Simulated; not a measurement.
Run report: TiN, single-point calculation

TiN (Fm-3m, 2 atoms in the cell), computed with DFT PBEsol, scalar-relativistic, plane waves, PAW, no spin polarisation.

The structure derives from an entry of the Crystallography Open Database. Figures and captions count atoms from 1; the log counts them from 0 in places.

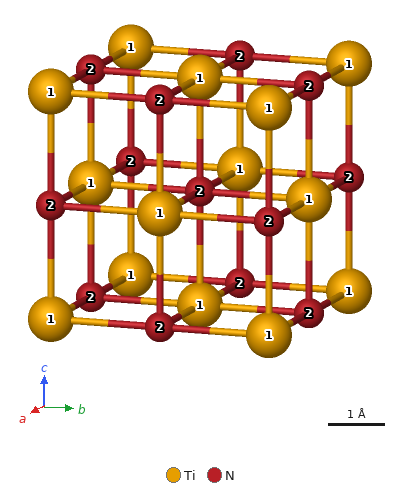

Fig. 1: The structure as given in the input (ball-and-stick view of the cell 4 times as large as that of the calculation, set on its symmetry axes, seen slightly off an axis; atoms are numbered from 1 in the order of the input).

Key numbers:

```json
{"quantity": "outcome", "value": "converged"}
{"quantity": "space group (tolerance 0.01 Å)", "value": "Fm-3m (225)"}
{"quantity": "electrons treated", "value": "17"}
{"quantity": "free energy", "value": "−2856.2263 eV"}
{"quantity": "Fermi energy", "value": "17.525 eV"}
{"quantity": "gap on the k-point mesh", "value": "none (metallic)"}
{"quantity": "pressure", "value": "0.07 GPa"}
{"quantity": "largest force (length of the vector)", "value": "under 0.001 eV/Å"}
{"quantity": "hardware", "value": "1 thread of Oxide Virtual Turin-like (Zen 5), 32 GiB of memory available, shared host"}
{"quantity": "wall time", "value": "1.4 s"}
{"quantity": "peak memory", "value": "0.36 GiB"}
```

Notes:

The cell holds an odd number of electrons but the run has no spin polarisation.

Input:
```yaml
crystal:
  lattice:
    - [0.0, 2.1019668646, 2.1019668646]
    - [2.1019668646, 0.0, 2.1019668646]
    - [2.1019668646, 2.1019668646, 0.0]
  atoms:
    - { symbol: Ti, position: [0.0, 0.0, 0.0] }
    - { symbol: "N", position: [0.5, 0.5, 0.5] }
basis:
  ecutwfc: 420
kpoints:
  mp_grid: { grid: [14, 14, 14] }
hamiltonian:
  xc: pbesol
scf:
  occupations: { method: gaussian, width: 0.15 }
output:
  forces: true
  stress: true
  eigenvalues: true
  write_density: true
  write_potential: true
  elf: true
  volumetric_format: npy
```

Run as:
```bash
dft run input.yaml --threads 1 --pin off --max-ram 2560MiB --backend cpu --events-out ev --progress --plain --runs-dir out
```

Log:
```
Engine: dft, x86_64-unknown-linux-gnu
Pseudopotentials: kind: paw
Pseudopotential: Ti, paw, valence charge 12, recommended cutoff 420 eV (normal), Ti.paw
Pseudopotential: N, paw, valence charge 5, recommended cutoff 420 eV (normal), N.paw
Functional definition: PBEsol
  exchange = pbesol_x
  correlation = pbesol_c
Crystal: 2 atoms, lattice volume = 18.574 Å³
Basis set: ecut = 420 eV, 339 PW (Γ), exchange–correlation on 40×40×40 points (8 copies of the dense FFT grid, shifted against one another)
Bands: 13, of which v1, the nominal top of the filled ones, is band 9 counted from 1 (8 counted from 0)
Symmetry: 48 space group operations
Space group: Fm-3m (ITA 225), of the structure as read, at distance tolerance 2.6e-5 Å
k-points: 104 of 2744
Non-local potential: Ti, projectors of the file, l = 0: 3, l = 1: 2, l = 2: 3, l = 3: 1
Non-local potential: N, projectors of the file, l = 0: 2, l = 1: 2, l = 2: 1
PAW form: soft (Blöchl's): semilocal exchange-correlation on the pseudo side does not see the compensation charge
PAW frozen core: Ti, regenerated for the run's functional, and the local potential with it (the file was generated under x = pbe(κ = 0.804, μ = 0.2195149727645171), c = pbe(β = 0.06672455060314922))
PAW frozen core: N, regenerated for the run's functional, and the local potential with it (the file was generated under x = pbe(κ = 0.804, μ = 0.2195149727645171), c = pbe(β = 0.06672455060314922))
PAW one-centre angular grid: Ti, 590 points (default); XC on 64 Gauss nodes
PAW one-centre angular grid: N, 110 points (default); XC on 64 Gauss nodes
Initial density: superposition of atomic densities (neutral atoms: chi_scale 0, normalization atom), corrected by the library's trained network
Initial wavefunctions: pseudopotential atomic-orbital guess
Functional: x = pbesol(κ = 0.804, μ = 0.12345679012345678), c = pbesol(β = 0.046)
SCF iter   1: F=—  HF=-2856.234509 eV  |F-HF|=—  |Δ(HF+E_count)|=         —  Δρ=1.33e-2  dr2=3.07e-2  ethr=1.77e-3  ⟨swp⟩=4.4  Hψ=6570  notcnv=0
preconditioner: auto → none  [metal: Δε(μ)=0.036 eV  Ē_g=9.793 eV  σ=0.150 eV  W_gap=0.13  n_scr=8 (ndim 8)  ℏωp=25.8 eV  f_vac=0.000  D(μ)=0.95/eV (n_scr^D=14)  sad-step TF]
SCF iter   2: F=—  HF=-2856.228677 eV  |F-HF|=—  |Δ(HF+E_count)|=   5.83e-3  Δρ=7.48e-3  dr2=1.13e-2  ethr=1.81e-4  ⟨swp⟩=1.0  Hψ=2184  notcnv=0
SCF iter   3: F=—  HF=-2856.226283 eV  |F-HF|=—  |Δ(HF+E_count)|=   2.39e-3  Δρ=1.00e-3  dr2=2.24e-4  ethr=6.65e-5  ⟨swp⟩=2.1  Hψ=1616  notcnv=0
SCF iter   4: F=—  HF=-2856.226249 eV  |F-HF|=—  |Δ(HF+E_count)|=   3.40e-5  Δρ=9.54e-5  dr2=1.21e-6  ethr=1.32e-6  ⟨swp⟩=2.1  Hψ=1572  notcnv=0
SCF iter   5: F=—  HF=-2856.226255 eV  |F-HF|=—  |Δ(HF+E_count)|=   5.62e-6  Δρ=8.53e-6  dr2=8.98e-9  ethr=7.10e-9  ⟨swp⟩=2.2  Hψ=1772  notcnv=0
SCF iter   6: F=-2856.226255 eV  HF=-2856.226255 eV  |F-HF|=2.53e-10  |Δ(HF+E_count)|=  5.68e-10  Δρ=1.63e-6  dr2=3.60e-10  ethr=5.28e-11  ⟨swp⟩=5.3  Hψ=6988  notcnv=0
SCF 1 converged in 6 iterations: F = -2856.226255 eV  dr2 = 3.60e-10
  greatest PAW one-centre occupation: 0.999 electrons in one spin orbital (limit 2), on the Ti atom at site 0 (counted from 0), in its partial waves of l = 0
```

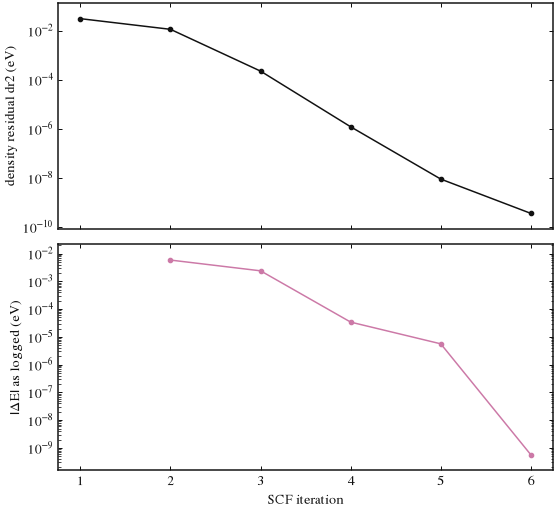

Fig. 2: Convergence of the self-consistent field: density residual dr2 and size of the energy change against the SCF iteration. The residual falls at every step.

```
SCF converged after 6 iterations
Free energy (F): -2856.226255 eV
Harris-Foulkes:  -2856.226255 eV  (|F-HF|=2.53e-10)
Internal energy: -2856.215717 eV  (E = F + TS)
E sigma→0 (E₀):  -2856.220986 eV
Entropy (-TS):   -0.010538 eV (-5.269 meV/atom)
Fermi energy:    17.525420 eV
--- Per-component energies (eV) ---
  E_band       = -84.433381
  E_kinetic    = 407.287511
  E_local      = -769.625688  (includes V_loc(G=0)·N_el)
  E_nonlocal   = 52.632220
  E_hartree    = 307.472293
  E_xc         = -158.915432
  E_vxc        = -201.161566  (∫ρ·V_xc dr)
  E_paw        = -1144.251468  (= ΣΔE_a)
  E_vpaw       = -188.511088  (= ΣTr[D̂ρ^β])
  E_aug_tail   = 0.000152  (compensation charges beyond the density's cutoff)
  E_ewald      = -1550.982788
  E_core_change = 0.167483  (= ΣΔE_core)
  E_smearing   = -0.010538  (= −TS)
  E_closure    = 0.000000  (closes the sum)
  Σ components = -2856.226255   (vs F -2856.226255, Δ=0.00e0)
--- Forces (eV/Å), atoms counted from 1 ---
  atom   1  Ti    -0.00000000     0.00000000     0.00000000
  atom   2  N      0.00000000    -0.00000000    -0.00000000
  max |Σ_I F_I| component: 7.69e-30 eV/Å
--- Stress (GPa, compression-positive) ---
        0.065974      -0.000000       0.000000
       -0.000000       0.065974       0.000000
        0.000000      -0.000000       0.065974
  P = ⅓ Tr σ = 0.0660 GPa (0.660 kbar)
--- Band table (eV; the first three rows and the last of 104) ---
  k-point 0: bands = ["-40.0132", "-16.0825", "-16.0825", "-16.0825", "0.2975", "15.4623", "15.4623", "15.4623", "16.8694", "16.8694", "16.8694", "18.1299", "18.1299"]
  k-point 1: bands = ["-40.0077", "-16.1208", "-16.0855", "-16.0855", "0.4038", "14.8754", "15.0207", "15.0207", "17.0235", "17.0235", "17.1726", "18.5926", "18.5926"]
  k-point 2: bands = ["-39.9922", "-16.2269", "-16.0941", "-16.0941", "0.7088", "13.7357", "14.2147", "14.2147", "17.3382", "17.3382", "17.6033", "19.5880", "19.5880"]
  k-point 103: bands = ["-39.8636", "-16.5437", "-16.4606", "-16.3373", "2.2256", "11.8136", "12.1049", "12.1129", "17.9352", "18.9710", "20.0592", "20.8135", "21.5704"]
```

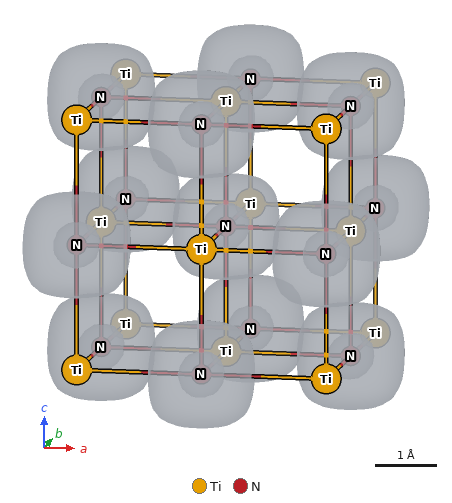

Fig. 3: Isosurface of the electron localisation function at 0.6 (grey), seen slightly off an axis. Core shells and regions of very low density are left out. Sticks mark near contacts. The outline is the cell set on symmetry axes. Profiles from the grid: Ti–N (2.10 Å): the ELF is about 0.20 at the midpoint (no shared pair; the contact is polar). The plotted fields are those of the smooth pseudo-waves, so they aren't physical inside the PAW spheres.

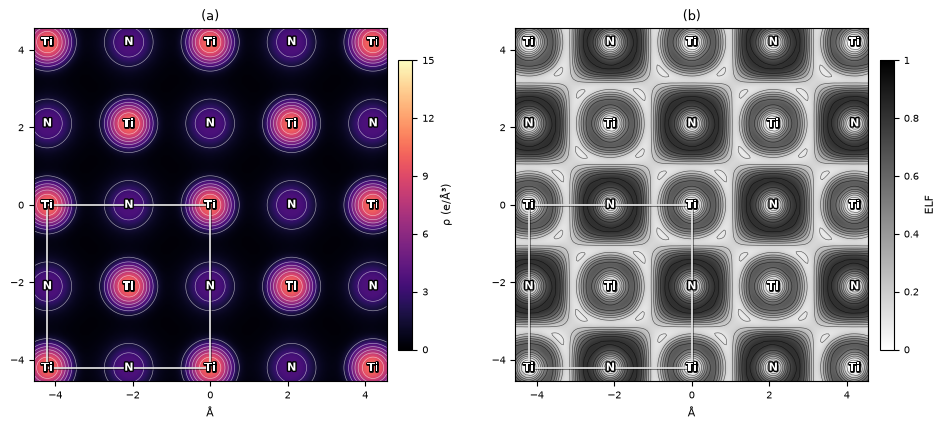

Fig. 4: (a) valence electron density; (b) ELF on the (100) plane of the conventional cell. Atoms in the plane: Ti and N. Ti–N (2.10 Å): ρ at the midpoint is about 0.53 e/Å³; the ELF is about 0.20 at the midpoint (a polar contact without a shared pair, in a metal). Away from the nuclei the density in this plane falls to 0.21 e/Å³ at its lowest. The strong features right at Ti lie inside the PAW spheres (semicore, d or f shells) and say nothing about bonding.
